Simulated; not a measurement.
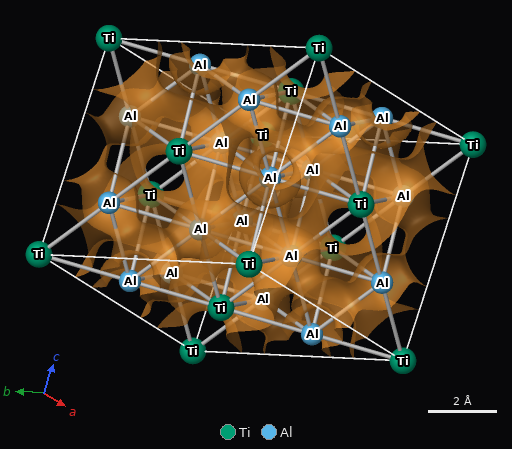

Figure. TiAl3. Isosurface of the electron localisation function at 0.55 (orange), seen at an oblique angle. Only the valence region is drawn (cores and ρ < 0.01 e/Å³ removed). Sticks mark near contacts.

Space group Pm-3m; a structure from a database of computed crystals, not necessarily the ambient phase; computed without spin polarisation.

Theory: DFT PBE, scalar-relativistic, plane waves, PAW.

In a PAW calculation such maps are meaningful between the atoms, not at the nuclei.

Question: Where are the electrons localised?

Answer: The ELF exceeds this value in one network that runs through the whole crystal, counted in one cell of 16 atoms. Regions shared between cells count once. Along the contacts the grid gives the following. Al–Al (2.81 Å): the ELF peaks at about 0.65 between the atoms. Ti–Al (2.81 Å): the ELF is about 0.35 at the midpoint.

Question: Metal or insulator at this level of theory?

Answer: It has no gap at the Fermi level in this calculation.

Cost: the PBE single point behind this (16 atoms in its input) took 8.1 s (wall time) on 4 threads of Intel Xeon at 2.7 GHz, with a peak memory of 0.85 GiB. The host was shared, so the time is rough. The program was a development build.
